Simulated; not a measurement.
System: PbO, space group P4/nmm (No. 129), 4 atoms in the cell.

```xyz
4
Lattice="3.9744 0.0000 0.0000 0.0000 3.9744 0.0000 0.0000 0.0000 5.0220" Properties=species:S:1:pos:R:3 pbc="T T T"
Pb    0.0000    1.9872    1.1807
Pb    1.9872    0.0000    3.8413
O     0.0000    0.0000    0.0000
O     1.9872    1.9872    0.0000
```

Method: DFT, PBE, PAW with the program's default frozen-core files, scalar-relativistic, no spin polarisation, 8×8×6 k mesh, 420 eV cutoff.

What will the band structure look like? The path is Γ–X–M–Γ–Z–R–A–Z–X.

A semiconductor. The gap along this path is 1.24 eV and indirect, from the valence-band top between M and Γ to the conduction-band bottom at M; the smallest direct gap is 2.32 eV, at M. The top valence band spans 1.7 eV and the lowest conduction band 2.4 eV. The direct gaps are 4.10 eV at R, 4.56 eV at A and 2.38 eV at Γ.

The atoms aren't at rest in this cell (largest force 0.5 eV/Å), so the relaxed material can differ. Spin-orbit coupling is left out, which matters for Pb.

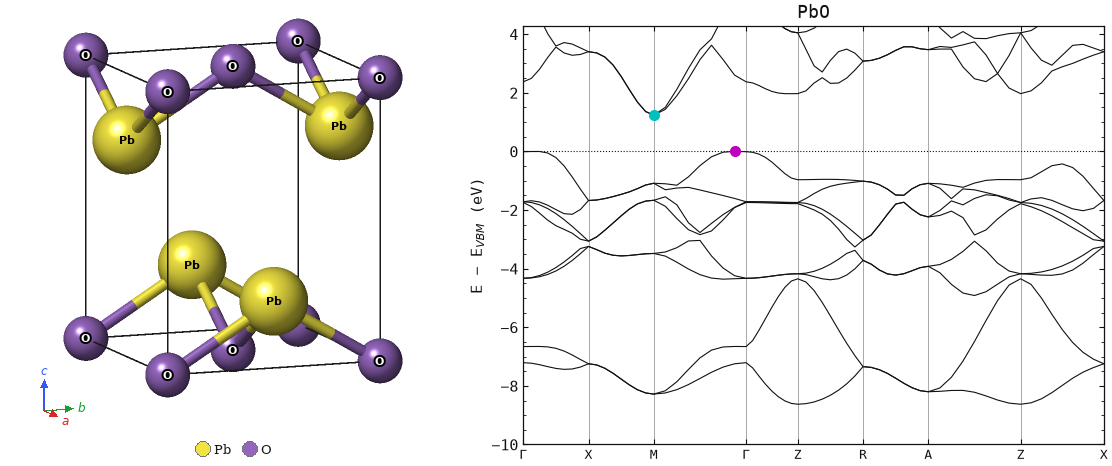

Band structure, beside the structure. Energies are counted from the top of the valence band. The path runs straight from each named point to the next.

Cost: the run behind this (4 atoms in its input) took 42 s of wall time on one thread (processor not recorded). The program was a development build.
